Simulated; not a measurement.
# Ga₂₃SiP₂₄: geometry relaxation (part 3 of 3)

The same run, continued: Ga₂₃SiP₂₄ (defect cell, 48 atoms in the cell); DFT PBE, scalar-relativistic, plane waves, PAW, spin-polarised; cutoff 420 eV, 2×2×2 k-mesh, Gaussian smearing of 0.05 eV, collinear spins. The structure derives from a Materials Project entry.

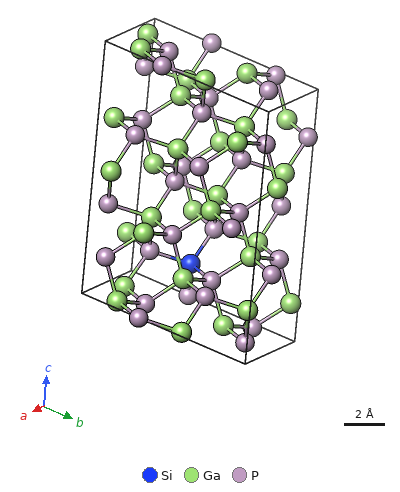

Fig. 1: The geometry at step 4 of the log (ball-and-stick view of the cell of the calculation, seen slightly off an axis).

Output, continued:
```
--- Löwdin populations: 48 sites ---
  site symbol       q [e]    m [muB]
     0     Si      3.6136     0.0000
     1     Ga     12.9509     0.0000
     2     Ga     12.9535    -0.0000
     3     Ga     12.9535     0.0000
     4     Ga     12.9459     0.0000
     5     Ga     12.9516     0.0000
     6     Ga     12.9498    -0.0000
     7     Ga     12.9498     0.0000
     8     Ga     12.9459     0.0000
     9     Ga     12.9516    -0.0000
    10     Ga     12.9536     0.0000
    11     Ga     12.9535     0.0000
    12     Ga     12.9489    -0.0000
    13     Ga     12.9528    -0.0000
    14     Ga     12.9521    -0.0000
    15     Ga     12.9498     0.0000
    16     Ga     12.9480     0.0000
    17     Ga     12.9494     0.0000
    18     Ga     12.9490    -0.0000
    19     Ga     12.9490     0.0000
    20     Ga     12.9480     0.0000
    21     Ga     12.9494     0.0000
    22     Ga     12.9498    -0.0000
    23     Ga     12.9521    -0.0000
    24      P      5.0179     0.0000
    25      P      5.0007    -0.0000
    26      P      5.0034     0.0000
    27      P      5.0032     0.0000
    28      P      5.0037     0.0000
    29      P      5.0026     0.0000
    30      P      5.0030    -0.0000
    31      P      5.0030     0.0000
    32      P      5.0036    -0.0000
    33      P      5.0026     0.0000
    34      P      5.0032    -0.0000
    35      P      5.0033     0.0000
    36      P      5.0175     0.0000
    37      P      4.9997    -0.0000
    38      P      5.0028    -0.0000
    39      P      5.0145    -0.0000
    40      P      5.0061     0.0000
    41      P      5.0009    -0.0000
    42      P      5.0040    -0.0000
    43      P      5.0041    -0.0000
    44      P      5.0061    -0.0000
    45      P      5.0009    -0.0000
    46      P      5.0144     0.0000
    47      P      5.0028    -0.0000
  spilling = 0.003321 (of n_electrons = 423.000000)
settings of this run that can trade accuracy for cost: output.eigenvalues: false. Do not mix this run's numbers with those of runs without the same settings; the input reference describes each key
```

Trajectory as extended XYZ (Å, eV, eV/Å), 4 of the 6 frames kept, from step=1 to step=6:
```
48
Lattice="-5.7626 3.3270 6.3329 5.7626 -3.3270 6.3329 5.7626 9.9811 -6.3329" Properties=species:S:1:pos:R:3:forces:R:3 step=1 energy=-105799.89083
Si    1.9297    1.0741    3.1299   -0.1742   0.3261   0.0394
Ga    1.9209    1.1090    9.4997    0.0245  -0.0228  -0.0242
Ga    0.0000    4.4360    3.1668    0.0337   0.1142   0.0656
Ga    5.7626    1.1090    3.1668    0.1729  -0.1016   0.0349
Ga   -1.9209    7.7631    3.1668   -0.0124   0.0396  -0.0143
Ga    3.8417    4.4360    3.1668   -0.0350   0.0227   0.0107
Ga    7.6834    4.4360    3.1668   -0.0194  -0.0053  -0.0068
Ga    1.9209    7.7631    3.1668   -0.0037   0.0380   0.0050
Ga    5.7626    7.7631    3.1668   -0.0375   0.0010  -0.0074
Ga    5.7626    7.7631   -3.1661   -0.3373  -0.1431   0.1177
Ga   -1.9209    1.1090    9.4997   -0.0746   0.0297  -0.0497
Ga   -1.9209    1.1090    3.1668   -0.3765  -0.2638   0.1496
Ga    0.0000    2.2180    0.0003   -0.0362  -0.0155  -0.0862
Ga    0.0000    2.2180    6.3333   -0.0240   0.0338  -0.1466
Ga    3.8417    2.2180    6.3333    0.3409   0.1680   0.0335
Ga    3.8417    2.2180    0.0004    0.0267   0.0059  -0.4796
Ga    1.9209    5.5450    6.3333   -0.0270   0.0347  -0.0172
Ga    1.9209    5.5450    0.0003    0.0330   0.0262  -0.0592
Ga    5.7626    5.5450    0.0003    0.0195  -0.0660  -0.0114
Ga    0.0000    8.8721    0.0003    0.0565   0.0120  -0.0186
Ga    3.8417    8.8721    0.0004   -0.0523  -0.0064  -0.0138
Ga    9.6043    5.5450    0.0004   -0.0037  -0.0375  -0.0549
Ga   -3.8417    2.2180    6.3333   -0.0420  -0.0022  -0.5672
Ga    1.9209   -1.1090    6.3333    0.0423  -0.1436  -0.0215
P     1.9571    1.1132    5.5349   -0.4122  -0.1423  -0.7988
P    -3.8417    4.4360    5.5346    0.0082   0.0044   0.0821
P     0.0000    4.4360    5.5346   -0.0102  -0.0168   0.0401
P     5.7626    1.1090    5.5346   -0.0292   0.0069   0.0441
P     3.8417    4.4360   -0.7983   -0.0100  -0.0144   0.0855
P     3.8417    4.4360    5.5346   -0.0023  -0.0532  -0.0071
P     1.9209    7.7631   -0.7983   -0.0064   0.0057   0.0337
P     1.9209    7.7631    5.5346   -0.0039   0.0009   0.0287
P     5.7626    7.7631    5.5346    0.0019   0.0110   0.0609
P     5.7626    7.7631   -0.7983    0.0526   0.0630  -0.0207
P     3.8417   -2.2180    5.5346   -0.0388   0.0383   0.0192
P    -1.9209    1.1090    5.5346    0.0322   0.0100   0.0652
P    -0.0486    2.2104    2.3855    1.0581  -0.1673   0.0160
P     0.0000    2.2180    8.7011    0.0127  -0.0080  -0.0122
P    -1.9209    5.5450    2.3682   -0.0416  -0.1042  -0.0376
P     3.8542    2.1994    2.3279   -0.6000  -0.1467   0.7257
P     7.6834    2.2180    2.3682   -0.0695  -0.0002   0.0108
P     1.9209    5.5450    2.3682   -0.0132  -0.0772   0.0058
P     5.7626    5.5450    2.3682   -0.0287  -0.0809  -0.0178
P     0.0000    8.8721    2.3682    0.0526   0.0422  -0.0069
P     3.8417    8.8721    2.3682   -0.0552   0.0451  -0.0011
P     3.8417    8.8721   -3.9648   -0.0025   0.0223   0.0305
P     1.8747   -1.1160    2.3193    0.5506   0.4490   0.7997
P     1.9209   -1.1090    8.7011    0.0605   0.0680  -0.0231
48
Lattice="-5.7626 3.3270 6.3329 5.7626 -3.3270 6.3329 5.7626 9.9811 -6.3329" Properties=species:S:1:pos:R:3:forces:R:3 step=3 energy=-105800.13268
Si    1.9148    1.1101    3.1380    0.1239  -0.0804   0.0534
Ga    1.9337    1.1014    9.4834   -0.0084  -0.0028  -0.0409
Ga    0.0119    4.4514    3.1728    0.0042  -0.0523   0.0032
Ga    5.7578    1.0661    3.1742   -0.0449   0.0398  -0.0119
Ga   -1.9261    7.7531    3.1501    0.0027   0.0065   0.0103
Ga    3.8124    4.4485    3.1906    0.0050  -0.0450  -0.0255
Ga    7.6731    4.4339    3.1719    0.0166   0.0035   0.0096
Ga    1.9163    7.7728    3.1730    0.0065  -0.0093   0.0058
Ga    5.7702    7.7676    3.1512    0.0037   0.0136   0.0060
Ga    5.7427    7.7844   -3.1474    0.0529   0.0098  -0.0045
Ga   -1.8844    1.1269    9.5053   -0.0214   0.0169   0.0160
Ga   -1.9218    1.0879    3.1734    0.0191   0.0470  -0.0117
Ga    0.0300    2.1978    0.0041   -0.0439   0.0334   0.1476
Ga   -0.0178    2.2242    6.2784    0.0373  -0.0186  -0.0162
Ga    3.8534    2.2200    6.2799   -0.0490  -0.0437   0.0029
Ga    3.8120    2.2104    0.0053    0.0509  -0.0008   0.0836
Ga    1.9174    5.5521    6.3434   -0.0236  -0.0190   0.0410
Ga    1.9275    5.5453   -0.0057   -0.0215  -0.0027  -0.0010
Ga    5.7561    5.5336    0.0007    0.0113  -0.0246   0.0209
Ga    0.0066    8.8778    0.0038    0.0077  -0.0080   0.0169
Ga    3.8342    8.8673    0.0082    0.0038   0.0249   0.0501
Ga    9.6082    5.5340   -0.0043   -0.0257   0.0229  -0.0202
Ga   -3.8529    2.2420    6.3377    0.0286  -0.0403   0.0669
Ga    1.9244   -1.1274    6.2825    0.0117   0.0722  -0.0096
P     1.9120    1.1100    5.3957    0.0464  -0.0372   0.5258
P    -3.8417    4.4322    5.5178    0.0335  -0.0125  -0.0413
P    -0.0103    4.4543    5.5478   -0.0089   0.0221  -0.0155
P     5.7734    1.0830    5.5464   -0.0044   0.0405  -0.0111
P     3.8367    4.4217   -0.7958    0.0259   0.0110  -0.0169
P     3.8370    4.4500    5.5486    0.0255  -0.0033   0.0265
P     1.9207    7.7621   -0.7910   -0.0236   0.0021  -0.0252
P     1.9195    7.7614    5.5424   -0.0105   0.0216  -0.0183
P     5.7705    7.7670    5.5387    0.0093  -0.0166  -0.0290
P     5.7477    7.7552   -0.7865    0.0213   0.0059   0.0058
P     3.8694   -2.2202    5.5464   -0.0477  -0.0163  -0.0239
P    -1.9457    1.1040    5.5472   -0.0034  -0.0025  -0.0201
P     0.0906    2.1679    2.4248   -0.4749   0.2565  -0.2614
P     0.0264    2.2014    8.6577    0.0018   0.0007  -0.0173
P    -1.9180    5.5235    2.3297    0.0114   0.0204   0.0095
P     3.7578    2.1714    2.4253    0.3476   0.1508  -0.2282
P     7.6582    2.2146    2.3822    0.0305  -0.0056  -0.0132
P     1.9177    5.5567    2.3657   -0.0148   0.0397  -0.0211
P     5.7459    5.5281    2.3753    0.0095   0.0306  -0.0173
P     0.0045    8.8948    2.3771   -0.0256  -0.0354  -0.0167
P     3.8339    8.8906    2.3807    0.0130  -0.0352  -0.0112
P     3.8329    8.8674   -3.9686   -0.0533  -0.0132  -0.0024
P     1.9323   -1.0181    2.4212   -0.0465  -0.3333  -0.1999
P     1.9433   -1.1025    8.6636   -0.0096  -0.0336   0.0295
48
Lattice="-5.7626 3.3270 6.3329 5.7626 -3.3270 6.3329 5.7626 9.9811 -6.3329" Properties=species:S:1:pos:R:3:forces:R:3 step=4 energy=-105800.17177
Si    1.9195    1.1059    3.1472    0.0187  -0.0116  -0.0128
Ga    1.9253    1.1052    9.4788    0.0036   0.0010   0.0224
Ga    0.0150    4.4480    3.1709   -0.0040   0.0189  -0.0101
Ga    5.7597    1.0763    3.1697   -0.0031  -0.0074  -0.0034
Ga   -1.9253    7.7550    3.1588    0.0136  -0.0032  -0.0017
Ga    3.8164    4.4430    3.1832    0.0051   0.0030  -0.0018
Ga    7.6744    4.4343    3.1718   -0.0068   0.0188  -0.0033
Ga    1.9159    7.7674    3.1716   -0.0148   0.0051  -0.0001
Ga    5.7652    7.7678    3.1576    0.0020  -0.0149   0.0072
Ga    5.7399    7.7762   -3.1490   -0.0043   0.0046  -0.0056
Ga   -1.8943    1.1265    9.5025   -0.0087   0.0056  -0.0091
Ga   -1.9271    1.0897    3.1693   -0.0091  -0.0233   0.0005
Ga    0.0159    2.2071    0.0108    0.0363  -0.0215  -0.0549
Ga   -0.0116    2.2238    6.2794   -0.0158   0.0046   0.0113
Ga    3.8553    2.2200    6.3011    0.0208   0.0247  -0.0112
Ga    3.8257    2.2114   -0.0033   -0.0493  -0.0066  -0.0349
Ga    1.9196    5.5466    6.3472    0.0182   0.0062  -0.0117
Ga    1.9252    5.5477   -0.0123    0.0126  -0.0002   0.0030
Ga    5.7637    5.5348    0.0043   -0.0064   0.0057  -0.0013
Ga    0.0082    8.8746    0.0051   -0.0029   0.0070  -0.0101
Ga    3.8382    8.8703    0.0153   -0.0004  -0.0166  -0.0151
Ga    9.6017    5.5386   -0.0127    0.0165  -0.0148   0.0097
Ga   -3.8447    2.2335    6.3289   -0.0208   0.0393  -0.0297
Ga    1.9243   -1.1236    6.3016   -0.0102  -0.0326  -0.0115
P     1.9240    1.1050    5.4435   -0.0095   0.0143  -0.0217
P    -3.8436    4.4362    5.5170   -0.0011  -0.0017   0.0198
P    -0.0034    4.4519    5.5410    0.0095  -0.0039   0.0076
P     5.7694    1.0922    5.5414   -0.0074  -0.0160   0.0064
P     3.8431    4.4277   -0.7932   -0.0035  -0.0032   0.0019
P     3.8415    4.4445    5.5480   -0.0178  -0.0056  -0.0108
P     1.9233    7.7663   -0.7941    0.0029  -0.0020   0.0084
P     1.9180    7.7569    5.5386    0.0004  -0.0022   0.0041
P     5.7687    7.7644    5.5392    0.0019   0.0037   0.0035
P     5.7536    7.7582   -0.7849   -0.0062   0.0031  -0.0040
P     3.8576   -2.2170    5.5407    0.0149   0.0138   0.0145
P    -1.9366    1.1017    5.5401    0.0014  -0.0010   0.0110
P     0.0578    2.1826    2.4085   -0.0046   0.0058   0.0401
P     0.0175    2.2071    8.6581    0.0015  -0.0013   0.0004
P    -1.9171    5.5275    2.3454   -0.0023  -0.0044  -0.0123
P     3.7817    2.1780    2.3982    0.0128   0.0166   0.0483
P     7.6670    2.2154    2.3818   -0.0163  -0.0054   0.0094
P     1.9186    5.5565    2.3586   -0.0002  -0.0199   0.0107
P     5.7494    5.5334    2.3753   -0.0081  -0.0130   0.0022
P     0.0016    8.8850    2.3754    0.0063   0.0135   0.0068
P     3.8331    8.8855    2.3829    0.0016   0.0154   0.0045
P     3.8277    8.8662   -3.9738    0.0174   0.0096   0.0057
P     1.9204   -1.0427    2.3989    0.0141  -0.0126   0.0377
P     1.9349   -1.1052    8.6787    0.0015   0.0047  -0.0200
48
Lattice="-5.7626 3.3270 6.3329 5.7626 -3.3270 6.3329 5.7626 9.9811 -6.3329" Properties=species:S:1:pos:R:3:forces:R:3 step=6 energy=-105800.17308
Si    1.9221    1.1063    3.1469   -0.0025   0.0043   0.0056
Ga    1.9277    1.1030    9.4798    0.0015  -0.0027  -0.0117
Ga    0.0121    4.4513    3.1718   -0.0019  -0.0008  -0.0008
Ga    5.7608    1.0736    3.1716    0.0029  -0.0034  -0.0019
Ga   -1.9237    7.7553    3.1563   -0.0017   0.0009  -0.0035
Ga    3.8164    4.4451    3.1828   -0.0029   0.0012  -0.0025
Ga    7.6735    4.4366    3.1716    0.0016  -0.0046  -0.0006
Ga    1.9141    7.7689    3.1718    0.0030   0.0012  -0.0024
Ga    5.7659    7.7657    3.1563   -0.0005   0.0040  -0.0044
Ga    5.7408    7.7778   -3.1502   -0.0014   0.0016  -0.0018
Ga   -1.8922    1.1256    9.5045    0.0036  -0.0028  -0.0002
Ga   -1.9292    1.0884    3.1718    0.0004   0.0027  -0.0001
Ga    0.0220    2.2036    0.0092   -0.0089   0.0059   0.0072
Ga   -0.0148    2.2248    6.2819    0.0010  -0.0002  -0.0044
Ga    3.8575    2.2227    6.2958   -0.0016  -0.0069  -0.0050
Ga    3.8208    2.2113   -0.0032    0.0077   0.0019   0.0035
Ga    1.9203    5.5493    6.3471   -0.0049   0.0010   0.0045
Ga    1.9262    5.5463   -0.0104   -0.0008   0.0011  -0.0012
Ga    5.7614    5.5347    0.0024    0.0012  -0.0030  -0.0018
Ga    0.0067    8.8758    0.0026    0.0031  -0.0015   0.0004
Ga    3.8363    8.8677    0.0141   -0.0024   0.0031   0.0032
Ga    9.6049    5.5369   -0.0102   -0.0032   0.0008  -0.0023
Ga   -3.8476    2.2369    6.3296    0.0017  -0.0070   0.0042
Ga    1.9234   -1.1276    6.2960    0.0037   0.0037  -0.0048
P     1.9221    1.1065    5.4426    0.0035  -0.0022  -0.0049
P    -3.8422    4.4346    5.5165    0.0012  -0.0006   0.0082
P    -0.0043    4.4535    5.5434   -0.0018   0.0001  -0.0016
P     5.7708    1.0889    5.5430   -0.0032   0.0014  -0.0007
P     3.8418    4.4264   -0.7950    0.0019  -0.0010   0.0029
P     3.8393    4.4465    5.5453    0.0031   0.0001   0.0064
P     1.9215    7.7646   -0.7937   -0.0009   0.0021   0.0006
P     1.9186    7.7591    5.5393   -0.0017   0.0003   0.0012
P     5.7697    7.7650    5.5378    0.0007  -0.0005   0.0033
P     5.7509    7.7572   -0.7875    0.0014  -0.0003   0.0050
P     3.8619   -2.2178    5.5432   -0.0031   0.0014  -0.0026
P    -1.9395    1.1014    5.5436    0.0000   0.0002  -0.0045
P     0.0572    2.1837    2.4126    0.0098  -0.0089  -0.0046
P     0.0195    2.2050    8.6599   -0.0048   0.0049   0.0015
P    -1.9183    5.5281    2.3402    0.0037   0.0041   0.0096
P     3.7855    2.1805    2.4033   -0.0125  -0.0063  -0.0038
P     7.6654    2.2158    2.3832    0.0045   0.0001  -0.0035
P     1.9173    5.5560    2.3609    0.0033  -0.0005  -0.0026
P     5.7482    5.5319    2.3733    0.0009   0.0048   0.0047
P     0.0021    8.8882    2.3737   -0.0022  -0.0038   0.0027
P     3.8333    8.8860    2.3829    0.0013  -0.0036  -0.0005
P     3.8292    8.8671   -3.9720    0.0030  -0.0022  -0.0017
P     1.9243   -1.0441    2.4032   -0.0057   0.0108  -0.0040
P     1.9349   -1.1063    8.6734   -0.0012  -0.0010   0.0096
```

The run was set up as follows.

Input file:
```yaml
crystal:
  lattice:
    - [-5.762578, 3.327026, 6.332933]
    - [5.762578, -3.327026, 6.332933]
    - [5.762578, 9.981078, -6.332932]
  atoms:
    - { symbol: Si, position: [0.2441088, 0.4145531947, 0.1644305272], spin: 0.5 }
    - { symbol: Ga, position: [0.750027, 0.916694, 0.166667] }
    - { symbol: Ga, position: [0.583361, 0.250028, 0.333333] }
    - { symbol: Ga, position: [0.083361, 0.750028, 0.333333] }
    - { symbol: Ga, position: [0.916694, 0.083361, 0.5] }
    - { symbol: Ga, position: [0.416694, 0.583361, 0.5] }
    - { symbol: Ga, position: [0.250027, 0.916694, 0.666667] }
    - { symbol: Ga, position: [0.750027, 0.416694, 0.666667] }
    - { symbol: Ga, position: [0.583361, 0.750028, 0.833333] }
    - { symbol: Ga, position: [0.083361, 0.250028, 0.833333] }
    - { symbol: Ga, position: [0.916694, 0.583361, 0.0] }
    - { symbol: Ga, position: [0.416694, 0.083361, 0.0] }
    - { symbol: Ga, position: [0.166694, 2.7e-05, 0.166667] }
    - { symbol: Ga, position: [0.666694, 0.500027, 0.166667] }
    - { symbol: Ga, position: [0.500028, 0.833361, 0.333333] }
    - { symbol: Ga, position: [2.8e-05, 0.333361, 0.333333] }
    - { symbol: Ga, position: [0.833361, 0.666694, 0.5] }
    - { symbol: Ga, position: [0.333361, 0.166694, 0.5] }
    - { symbol: Ga, position: [0.166694, 0.500027, 0.666667] }
    - { symbol: Ga, position: [0.666694, 2.7e-05, 0.666667] }
    - { symbol: Ga, position: [0.500028, 0.333361, 0.833333] }
    - { symbol: Ga, position: [2.8e-05, 0.833361, 0.833333] }
    - { symbol: Ga, position: [0.833361, 0.166694, 0.0] }
    - { symbol: Ga, position: [0.333361, 0.666694, 0.0] }
    - { symbol: P, position: [0.4357324778, 0.6068033105, 0.1685533083], spin: 0.5 }
    - { symbol: P, position: [0.936972, 0.103639, 0.166667] }
    - { symbol: P, position: [0.770306, 0.436973, 0.333333] }
    - { symbol: P, position: [0.270306, 0.936973, 0.333333] }
    - { symbol: P, position: [0.103639, 0.270306, 0.5] }
    - { symbol: P, position: [0.603639, 0.770306, 0.5] }
    - { symbol: P, position: [0.436972, 0.103639, 0.666667] }
    - { symbol: P, position: [0.936972, 0.603639, 0.666667] }
    - { symbol: P, position: [0.770306, 0.936973, 0.833333] }
    - { symbol: P, position: [0.270306, 0.436973, 0.833333] }
    - { symbol: P, position: [0.103639, 0.770306, 0.0] }
    - { symbol: P, position: [0.603639, 0.270306, 0.0] }
    - { symbol: P, position: [0.3565435241, 0.1841291797, 0.1639835834], spin: 0.5 }
    - { symbol: P, position: [0.853639, 0.686972, 0.166667] }
    - { symbol: P, position: [0.686973, 0.020306, 0.333333] }
    - { symbol: P, position: [0.1818546199, 0.5182118001, 0.332480243], spin: 0.5 }
    - { symbol: P, position: [0.020306, 0.853639, 0.5] }
    - { symbol: P, position: [0.520306, 0.353639, 0.5] }
    - { symbol: P, position: [0.353639, 0.686972, 0.666667] }
    - { symbol: P, position: [0.853639, 0.186972, 0.666667] }
    - { symbol: P, position: [0.686973, 0.520306, 0.833333] }
    - { symbol: P, position: [0.186973, 0.020306, 0.833333] }
    - { symbol: P, position: [0.0179215896, 0.3457760338, -0.0025288895], spin: 0.5 }
    - { symbol: P, position: [0.520306, 0.853639, 0.0] }
magnetization:
  spin_polarized: true
basis:
  ecutwfc: 420
  fft_grid_basis: typed
kpoints:
  mp_grid: { grid: [2, 2, 2] }
hamiltonian:
  xc: pbe
  pseudopotentials: { kind: paw }
scf:
  occupations: { method: gaussian, width: 0.05 }
output:
  forces: true
  stress: false
  eigenvalues: false
  bader: false
  write_density: false
  volumetric_format: npy
  populations: true
relax:
  adjacent_minimum: "off"
  max_steps: 30
  f_tol: 0.05
```

Launched with:
```bash
dft run input.yaml --threads 8 --pin off --max-ram 16384MiB --backend cpu --events-out ev --progress --plain --runs-dir out
```

Results in brief:

```tsv
quantity	value
outcome	converged
electrons treated	423
free energy	−105800.1731 eV
Fermi energy	8.628 eV
net moment of the cell	0.00 μB
integrated absolute moment	0.00 μB
final volume	971.33 Å³
largest force (length of the vector) at the end	0.014 eV/Å
hardware	8 threads of Arm Neoverse V2, 24 GiB of memory available, shared host
wall time	3.5 min (CPU time 28 min)
peak memory	9.7 GiB
```

Notes:

Warnings of the run: starting moments were lost or changed.
